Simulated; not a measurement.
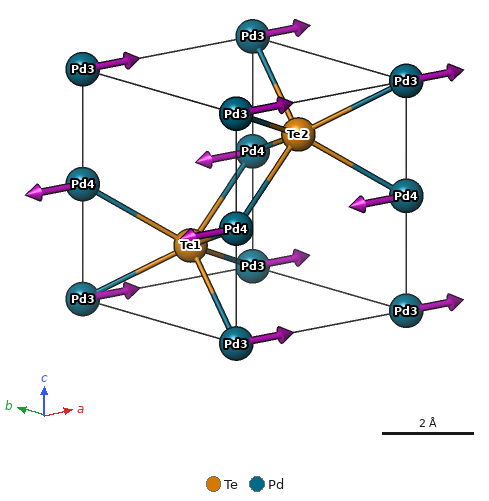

Lattice vibrations of crystalline TePd, space group P6₃/mmc (No. 194), at the zone centre. The optical levels lie at 80 (×2), 111 (×2), 119, 132, 139 (×2), 190 cm⁻¹. One mode is drawn. The purple arrows give the relative displacements of the atoms. The picture is a ball-and-stick view of the cell of the calculation, seen from a free direction.

The calculation used DFT LDA, scalar-relativistic, plane waves, PAW. (plane-wave cutoff 420 eV; k-point mesh 12 × 12 × 8; occupations fermi dirac; smearing width 0.15 eV; no spin polarisation)

The frequencies depend somewhat on the k-mesh and the smearing.

Which of these frequencies is the drawn mode's?

The level at 80 cm⁻¹. This is the E₂u mode (doubly degenerate; one member of the set is drawn), the lowest optical level, silent by symmetry (neither infrared- nor Raman-active). The Te atoms stay at rest; atoms of one kind move against one another, with no net shift of their sublattice.

Timing: the LDA phonon run behind this took 19 min of wall time on one thread of Arm Neoverse V1, with a peak memory of 2.4 GiB. The command was `dft run input.yaml --threads 1 --pin off --max-ram 3072MiB --backend cpu --events-out ev --progress --plain --runs-dir out`. The host was shared with other jobs. The program was a development build.
